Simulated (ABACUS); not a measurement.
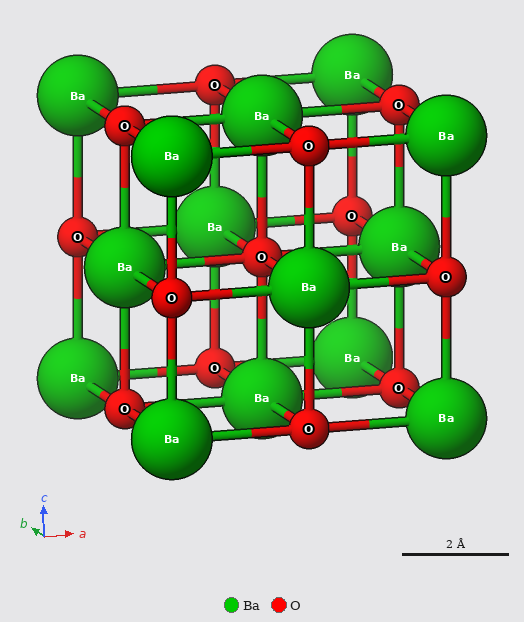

The input geometry (ball-and-stick view of the cell 4 times as large as that of the calculation, set on its symmetry axes, seen slightly off an axis). Near neighbours in the crystal (not all of them lie inside the picture): Ba has 6 O at 2.75 Å; O has 6 Ba at 2.75 Å.

# Run report: BaO, band-structure run

BaO (Fm-3m, 2 atoms in the cell), computed with Kohn-Sham DFT of a periodic cell, r2SCAN, SG15 ONCV 1.2 PBE, no spin polarisation (ABACUS 3.10.1).

The structure derives from an entry of the Crystallography Open Database. It belongs to a series of runs on one base structure; here: bands on the converged density.

The input
```
INPUT_PARAMETERS
suffix              BaO
calculation         nscf
basis_type          pw
pseudo_dir          ./
symmetry            -1
dft_functional      MGGA_X_R2SCAN+MGGA_C_R2SCAN
ecutwfc             97.0
pseudo_rcut         10
nspin               1
nbands              18
ks_solver           dav
smearing_method     fd
smearing_sigma      0.00367493
scf_thr             1e-08
scf_nmax            100
mixing_type         broyden
mixing_beta         0.7
mixing_tau          1
init_chg            file
pw_diag_thr         1e-07
out_band            1
kpar                4
```

File STRU
```
ATOMIC_SPECIES
Ba 137.3270 Ba_ONCV_PBE-1.2.upf
O 15.9990 O_ONCV_PBE-1.2.upf

LATTICE_CONSTANT
1.8897261246

LATTICE_VECTORS
3.8890873000 0.0000000000 0.0000000000
1.9445436500 3.3680483993 0.0000000000
1.9445436500 1.1226827998 3.1754264834

ATOMIC_POSITIONS
Direct

Ba
0.0
1
0.0000000000 0.0000000000 0.0000000000 1 1 1

O
0.0
1
0.5000000000 0.5000000000 0.5000000000 1 1 1
```

File KPT
```
K_POINTS
12
Line
0.00000000 0.00000000 0.00000000 10 // G
0.50000000 0.00000000 0.50000000 10 // X
0.50000000 0.25000000 0.75000000 10 // W
0.37500000 0.37500000 0.75000000 10 // K
0.00000000 0.00000000 0.00000000 10 // G
0.50000000 0.50000000 0.50000000 10 // L
0.62500000 0.25000000 0.62500000 10 // U
0.50000000 0.25000000 0.75000000 10 // W
0.50000000 0.50000000 0.50000000 10 // L
0.37500000 0.37500000 0.75000000 1 // K
0.62500000 0.25000000 0.62500000 10 // U
0.50000000 0.00000000 0.50000000 1 // X
```

Launched with:
```bash
OMP_NUM_THREADS=1 mpirun -np 4 abacus > log
```

Output
```
ABACUS v3.10.1

               Atomic-orbital Based Ab-initio Computation at UStc

 ------------------------------------------------------------------------------------

 READING GENERAL INFORMATION
                           global_out_dir = OUT.BaO/
                           global_in_card = INPUT
                               pseudo_dir = ./
                              orbital_dir =
                                    DSIZE = 4
                                    GSIZE = 1

 READING UNITCELL INFORMATION
                                    ntype = 2
                  lattice constant (Bohr) = 1.88973
              lattice constant (Angstrom) = 1

 READING ATOM TYPE 1
                               atom label = Ba
                      L=0, number of zeta = 1
                      L=1, number of zeta = 1
                      L=2, number of zeta = 1
             number of atom for this type = 1

 READING ATOM TYPE 2
                               atom label = O
                      L=0, number of zeta = 1
                      L=1, number of zeta = 1
                      L=2, number of zeta = 1
             number of atom for this type = 1

                        TOTAL ATOM NUMBER = 2
DIRECT COORDINATES
    atom                   x                   y                   z     mag                  vx                  vy                  vz
taud_Ba1            0.0000000000        0.0000000000        0.0000000000  0.0000        0.0000000000        0.0000000000        0.0000000000
taud_O1            0.5000000000        0.5000000000        0.5000000000  0.0000        0.0000000000        0.0000000000        0.0000000000

                          Volume (Bohr^3) = 280.689
                             Volume (A^3) = 41.5937

 Lattice vectors: (Cartesian coordinate: in unit of a_0)
             +3.88909                  +0                  +0
             +1.94454            +3.36805                  +0
             +1.94454            +1.12268            +3.17543
 Reciprocal vectors: (Cartesian coordinate: in unit of 2 pi/a_0)
             +0.25713           -0.148454           -0.104973
                   -0           +0.296908           -0.104973
                   +0                  -0           +0.314918
 The esolver type has been set to : ksdft_pw

                PAO radial cut off (Bohr) = 10

 Read in pseudopotential file is Ba_ONCV_PBE-1.2.upf
                     pseudopotential type = NC
          exchange-correlation functional = PBE
                 nonlocal core correction = 0
                        valence electrons = 10
                                     lmax = 3
                           number of zeta = 0
                     number of projectors = 8
                           L of projector = 0
                           L of projector = 0
                           L of projector = 1
                           L of projector = 1
                           L of projector = 2
                           L of projector = 2
                           L of projector = 3
                           L of projector = 3
 XC functional updated to : MGGA_X_R2SCAN+MGGA_C_R2SCAN
          exchange-correlation functional = MGGA_X_R2SCAN+MGGA_C_R2SCAN
                PAO radial cut off (Bohr) = 10

 Read in pseudopotential file is O_ONCV_PBE-1.2.upf
                     pseudopotential type = NC
          exchange-correlation functional = PBE
                 nonlocal core correction = 0
                        valence electrons = 6
                                     lmax = 1
                           number of zeta = 0
                     number of projectors = 4
                           L of projector = 0
                           L of projector = 0
                           L of projector = 1
                           L of projector = 1
 XC functional updated to : MGGA_X_R2SCAN+MGGA_C_R2SCAN
          exchange-correlation functional = MGGA_X_R2SCAN+MGGA_C_R2SCAN
     initial pseudo atomic orbital number = 0

 SETUP THE ELECTRONS NUMBER
            electron number of element Ba = 10
      total electron number of element Ba = 10
             electron number of element O = 6
       total electron number of element O = 6
            AUTOSET number of electrons:  = 16
                           occupied bands = 8
                                   NBANDS = 18
                                   NLOCAL = 18

%%%%%%%%%%%%%%%%%%%%%%%%%%%%%%%%%%%%%%%%%%%%%%%%%%%%%%%%%%%%%%%%%%%%%%%%%%%%%%%%%%%%%%%%%%%%%%%%%%%%%%%%%%
 Warning: the number of valence electrons in pseudopotential > 2 for Ba: [Xe] 6s2
 Pseudopotentials with additional electrons can yield (more) accurate outcomes, but may be less efficient.
 If you're confident that your chosen pseudopotential is appropriate, you can safely ignore this warning.
%%%%%%%%%%%%%%%%%%%%%%%%%%%%%%%%%%%%%%%%%%%%%%%%%%%%%%%%%%%%%%%%%%%%%%%%%%%%%%%%%%%%%%%%%%%%%%%%%%%%%%%%%%

 SETUP THE PLANE WAVE BASIS
 energy cutoff for charge/potential (unit:Ry) = 388
            fft grid for charge/potential = [ 48, 48, 48 ]
                        fft grid division = [ 1, 1, 1 ]
        big fft grid for charge/potential = [ 48, 48, 48 ]
                                     nbxx = 110592
                                     nrxx = 110592

 SETUP PLANE WAVES FOR CHARGE/POTENTIAL
                    number of plane waves = 36085
                         number of sticks = 1429

 PARALLEL PW FOR CHARGE/POTENTIAL
     PROC   COLUMNS(POT)             PW
        1           1429          36085
 --------------- sum -------------------
        1           1429          36085
                            number of |g| = 356
                                  max |g| = 35.0413
                                  min |g| = 0

----------- Double Check Mixing Parameters Begin ------------
mixing_type: broyden
mixing_beta: 0.7
mixing_gg0: 1
mixing_gg0_min: 0.1
mixing_ndim: 8
----------- Double Check Mixing Parameters End ------------

 SETUP K-POINTS
                                    nspin = 1
                                   nkstot = 102
K-POINTS DIRECT COORDINATES
 KPOINTS    DIRECT_X    DIRECT_Y    DIRECT_Z  WEIGHT
       1  0.00000000  0.00000000  0.00000000  1.0000
       2  0.05000000  0.00000000  0.05000000  1.0000
       3  0.10000000  0.00000000  0.10000000  1.0000
       4  0.15000000  0.00000000  0.15000000  1.0000
       5  0.20000000  0.00000000  0.20000000  1.0000
       6  0.25000000  0.00000000  0.25000000  1.0000
       7  0.30000000  0.00000000  0.30000000  1.0000
       8  0.35000000  0.00000000  0.35000000  1.0000
       9  0.40000000  0.00000000  0.40000000  1.0000
      10  0.45000000  0.00000000  0.45000000  1.0000
      11  0.50000000  0.00000000  0.50000000  1.0000
      12  0.50000000  0.02500000  0.52500000  1.0000
      13  0.50000000  0.05000000  0.55000000  1.0000
      14  0.50000000  0.07500000  0.57500000  1.0000
      15  0.50000000  0.10000000  0.60000000  1.0000
      16  0.50000000  0.12500000  0.62500000  1.0000
      17  0.50000000  0.15000000  0.65000000  1.0000
      18  0.50000000  0.17500000  0.67500000  1.0000
      19  0.50000000  0.20000000  0.70000000  1.0000
      20  0.50000000  0.22500000  0.72500000  1.0000
      21  0.50000000  0.25000000  0.75000000  1.0000
      22  0.48750000  0.26250000  0.75000000  1.0000
      23  0.47500000  0.27500000  0.75000000  1.0000
      24  0.46250000  0.28750000  0.75000000  1.0000
      25  0.45000000  0.30000000  0.75000000  1.0000
      26  0.43750000  0.31250000  0.75000000  1.0000
      27  0.42500000  0.32500000  0.75000000  1.0000
      28  0.41250000  0.33750000  0.75000000  1.0000
      29  0.40000000  0.35000000  0.75000000  1.0000
      30  0.38750000  0.36250000  0.75000000  1.0000
[... 72 further k points ...]

           k-point number in this process = 26
       minimum distributed K point number = 25

[... K-POINTS CARTESIAN COORDINATES: 26 rows ...]

[... K-POINTS DIRECT COORDINATES: 26 rows ...]

 SETUP PLANE WAVES FOR WAVE FUNCTIONS
     energy cutoff for wavefunc (unit:Ry) = 97
              fft grid for wave functions = [ 48, 48, 48 ]
                    number of plane waves = 5577
                         number of sticks = 421

 PARALLEL PW FOR WAVE FUNCTIONS
     PROC   COLUMNS(POT)             PW
        1            421           5577
 --------------- sum -------------------
        1            421           5577

 SETUP NONLOCAL PSEUDOPOTENTIALS IN PLANE WAVE BASIS
 Ba non-local projectors:
 projector 1 L=0
 projector 2 L=0
 projector 3 L=1
 projector 4 L=1
 projector 5 L=2
 projector 6 L=2
 projector 7 L=3
 projector 8 L=3
 O non-local projectors:
 projector 1 L=0
 projector 2 L=0
 projector 3 L=1
 projector 4 L=1
      TOTAL NUMBER OF NONLOCAL PROJECTORS = 40

 Init Non-Local PseudoPotential table :
 Init Non-Local-Pseudopotential done.

                                     npwx = 4573

 -------------------------------------------
 NONSELF-CONSISTENT
 -------------------------------------------
                                 init_chg = file
 try to read charge from file
 Read in the charge density: OUT.BaO//BaO-CHARGE-DENSITY.restart
 try to read kinetic energy density from file
 Read in the kinetic energy density: OUT.BaO//BaO-TAU-DENSITY.restart

 PW ALGORITHM --------------- ION=   1  ELEC=   1--------------------------------

 k(1/102) Iter steps (avg)=23 threshold=1e-07
 k(2/102) Iter steps (avg)=31 threshold=1e-07
 k(3/102) Iter steps (avg)=26 threshold=1e-07
 k(4/102) Iter steps (avg)=25 threshold=1e-07
 k(5/102) Iter steps (avg)=32 threshold=1e-07
 k(6/102) Iter steps (avg)=33 threshold=1e-07
 k(7/102) Iter steps (avg)=30 threshold=1e-07
 k(8/102) Iter steps (avg)=28 threshold=1e-07
 k(9/102) Iter steps (avg)=33 threshold=1e-07
 k(10/102) Iter steps (avg)=31 threshold=1e-07
 k(11/102) Iter steps (avg)=43 threshold=1e-07
 k(12/102) Iter steps (avg)=40 threshold=1e-07
 k(13/102) Iter steps (avg)=39 threshold=1e-07
 k(14/102) Iter steps (avg)=44 threshold=1e-07
 k(15/102) Iter steps (avg)=45 threshold=1e-07
 k(16/102) Iter steps (avg)=29 threshold=1e-07
 k(17/102) Iter steps (avg)=29 threshold=1e-07
 k(18/102) Iter steps (avg)=33 threshold=1e-07
 k(19/102) Iter steps (avg)=25 threshold=1e-07
 k(20/102) Iter steps (avg)=37 threshold=1e-07
 k(21/102) Iter steps (avg)=47 threshold=1e-07
 k(22/102) Iter steps (avg)=47 threshold=1e-07
 k(23/102) Iter steps (avg)=57 threshold=1e-07
 k(24/102) Iter steps (avg)=30 threshold=1e-07
 k(25/102) Iter steps (avg)=33 threshold=1e-07
 k(26/102) Iter steps (avg)=59 threshold=1e-07
[... levels at 26 k points of this process ...]

 Density error is 0.00000000000
                          Error Threshold = 1.00000000000e-07
----------------------------------------------------------
     Energy           Rydberg                 eV
----------------------------------------------------------
 E_KohnSham     -83.6471636558       -1138.0780472571
 E_KS(sigma->0) -83.6471636558       -1138.0780472571
 E_Harris       -83.6471636558       -1138.0780472571
 E_band         -1.5690747831        -21.3483576386
 E_one_elec     -11.1011401921       -151.0387609096
 E_Hartree      14.6989973592        199.9901189722
 E_xc           -14.6698877225       -199.5940620465
 E_Ewald        -72.5751331003       -987.4353432732
 E_entropy(-TS) -0.0000000000        -0.0000000000
 E_descf        0.0000000000         0.0000000000
 E_exx          0.0000000000         0.0000000000
 E_Fermi        0.7178584480         9.7669652501
----------------------------------------------------------

 charge density convergence is achieved
 final etot is -1138.0780473 eV
 EFERMI = 9.7669652501 eV

 STATE ENERGY(eV) AND OCCUPATIONS    NSPIN == 1
 1/26 kpoint (Cartesian) = 0.0000 0.0000 0.0000 (4573 pws)
       1       -18.1981      0.0196078
       2       -7.69837      0.0196078
       3       -2.06275      0.0196078
       4       -2.06275      0.0196078
       5       -2.06275      0.0196078
       6        8.04258      0.0196078
       7        8.04258      0.0196078
       8        8.04258      0.0196078
       9        12.7120    5.15624e-28
      10        13.7512    4.85128e-37
      11        13.7512    4.85128e-37
      12        13.7512    4.85128e-37
      13        16.2488    9.80899e-59
      14        16.2488    9.80899e-59
      15        17.2467    2.11132e-67
      16        22.3037        0.00000
      17        22.3037        0.00000
      18        22.3037        0.00000

 2/26 kpoint (Cartesian) = 0.012856 -0.0074227 0.010497 (4557 pws)
       1       -18.1891      0.0196078
       2       -7.72042      0.0196078
       3       -2.07897      0.0196078
       4       -2.07897      0.0196078
       5       -2.05196      0.0196078
       6        7.89934      0.0196078
       7        8.03973      0.0196078
       8        8.03973      0.0196078
       9        12.8561    2.88678e-29
      10        13.5957    1.08656e-35
      11        13.8560    5.96598e-38
      12        13.8560    5.96598e-38
      13        16.2812    5.13126e-59
      14        16.3933    5.45426e-60
      15        17.4583    3.06351e-69
      16        22.2564        0.00000
      17        22.3046        0.00000
      18        22.3046        0.00000

 3/26 kpoint (Cartesian) = 0.025713 -0.014845 0.020995 (4561 pws)
       1       -18.1630      0.0196078
       2       -7.77939      0.0196078
       3       -2.12576      0.0196078
       4       -2.12576      0.0196078
       5       -2.03677      0.0196078
       6        7.57180      0.0196078
       7        8.03511      0.0196078
       8        8.03511      0.0196078
       9        13.2021    2.85470e-32
      10        13.2188    2.04168e-32
      11        14.1610    1.33808e-40
      12        14.1610    1.33808e-40
      13        16.3777    7.45616e-60
      14        16.7994    1.61840e-63
      15        17.9991    6.14838e-74
      16        22.1307        0.00000
      17        22.3059        0.00000
      18        22.3059        0.00000

 4/26 kpoint (Cartesian) = 0.038569 -0.022268 0.031492 (4544 pws)
       1       -18.1224      0.0196078
       2       -7.85711      0.0196078
       3       -2.19778      0.0196078
       4       -2.19778      0.0196078
       5       -2.06040      0.0196078
       6        7.24980      0.0196078
       7        8.03766      0.0196078
       8        8.03766      0.0196078
       9        12.7595    1.99335e-28
      10        13.6154    7.33402e-36
      11        14.6411    9.04678e-45
      12        14.6411    9.04678e-45
      13        16.5358    3.15450e-61
      14        17.3647    1.99028e-68
      15        18.7154    3.69444e-80
      16        21.9821        0.00000
      17        22.3011        0.00000
      18        22.3011        0.00000

 5/26 kpoint (Cartesian) = 0.051426 -0.029691 0.041989 (4552 pws)
       1       -18.0714      0.0196078
       2       -7.93181      0.0196078
       3       -2.28709      0.0196078
       4       -2.28709      0.0196078
       5       -2.16935      0.0196078
       6        7.07590      0.0196078
       7        8.05545      0.0196078
       8        8.05545      0.0196078
       9        12.3010    1.91452e-24
      10        14.0334    1.71561e-39
      11        15.2613    3.70901e-50
      12        15.2613    3.70901e-50
      13        16.7513    4.23717e-63
      14        17.8962    4.82093e-73
      15        19.4980    5.88481e-87
      16        21.9213        0.00000
      17        22.2735        0.00000
      18        22.2735        0.00000

 6/26 kpoint (Cartesian) = 0.064282 -0.037113 0.052486 (4552 pws)
       1       -18.0149      0.0196078
       2       -7.98504      0.0196078
       3       -2.38519      0.0196078
       4       -2.38425      0.0196078
       5       -2.38425      0.0196078
       6        7.11338      0.0196078
       7        8.09134      0.0196078
       8        8.09134      0.0196078
       9        11.8837    8.07160e-21
      10        14.4403    5.01683e-43
      11        15.9811    2.07723e-56
      12        15.9811    2.07723e-56
      13        17.0171    2.08235e-65
      14        18.1803    1.64186e-75
      15        20.2694        0.00000
      16        22.0791        0.00000
      17        22.1873        0.00000
      18        22.1873        0.00000

[... levels at 20 further k points ...]

 --------------------------------------------
 !FINAL_ETOT_IS -1138.078047257068 eV
 --------------------------------------------

 Output bands in file: OUT.BaO/BANDS_1.dat
```

Standard output
```
ABACUS v3.10.1

               Atomic-orbital Based Ab-initio Computation at UStc

 dft_functional readin is: MGGA_X_R2SCAN+MGGA_C_R2SCAN
 dft_functional in pseudopot file is: PBE
 Please make sure this is what you need
 dft_functional readin is: MGGA_X_R2SCAN+MGGA_C_R2SCAN
 dft_functional in pseudopot file is: PBE
 Please make sure this is what you need

%%%%%%%%%%%%%%%%%%%%%%%%%%%%%%%%%%%%%%%%%%%%%%%%%%%%%%%%%%%%%%%%%%%%%%%%%%%%%%%%%%%%%%%%%%%%%%%%%%%%%%%%%
 Warning: the number of valence electrons in pseudopotential > 2 for Ba: [Xe] 6s2
 Pseudopotentials with additional electrons can yield (more) accurate outcomes, but may be less efficient.
 If you're confident that your chosen pseudopotential is appropriate, you can safely ignore this warning.
%%%%%%%%%%%%%%%%%%%%%%%%%%%%%%%%%%%%%%%%%%%%%%%%%%%%%%%%%%%%%%%%%%%%%%%%%%%%%%%%%%%%%%%%%%%%%%%%%%%%%%%%%

 UNIFORM GRID DIM        : 48 * 48 * 48
 UNIFORM GRID DIM(BIG)   : 48 * 48 * 48
func,idMGGA_X_R2SCAN 497
func,idMGGA_C_R2SCAN 498
 ---------------------------------------------------------
 ---------------------------------------------------------
 SPIN    KPOINTS         PROCESSORS  THREADS
 1       102             4           4
 ---------------------------------------------------------
 Use plane wave basis
 ---------------------------------------------------------
 ELEMENT NATOM       XC
 Ba      1
 O       1
 ---------------------------------------------------------
 Initial plane wave basis and FFT box
 ---------------------------------------------------------
 -------------------------------------------
 NONSELF-CONSISTENT :
 -------------------------------------------
 START CHARGE      : file
 ITER       ETOT/eV          EDIFF/eV         DRHO         DKIN     TIME/s
 DA1     -1.13807805e+03   0.00000000e+00   0.0000e+00   0.0000e+00  52.50
```

Key numbers

```json
{"quantity": "outcome", "value": "converged"}
{"quantity": "space group (tolerance 0.01 Å)", "value": "Fm-3m (225)"}
{"quantity": "electrons treated", "value": "16"}
{"quantity": "Fermi energy of the self-consistent step", "value": "9.807 eV"}
{"quantity": "gap on the band path", "value": "2.31 eV"}
{"quantity": "hardware", "value": "4 threads of Intel Xeon (Granite Rapids), 16 GiB of memory available, shared host"}
{"quantity": "wall time", "value": "53 s (CPU time 3.5 min)"}
{"quantity": "peak memory", "value": "0.56 GiB"}
```
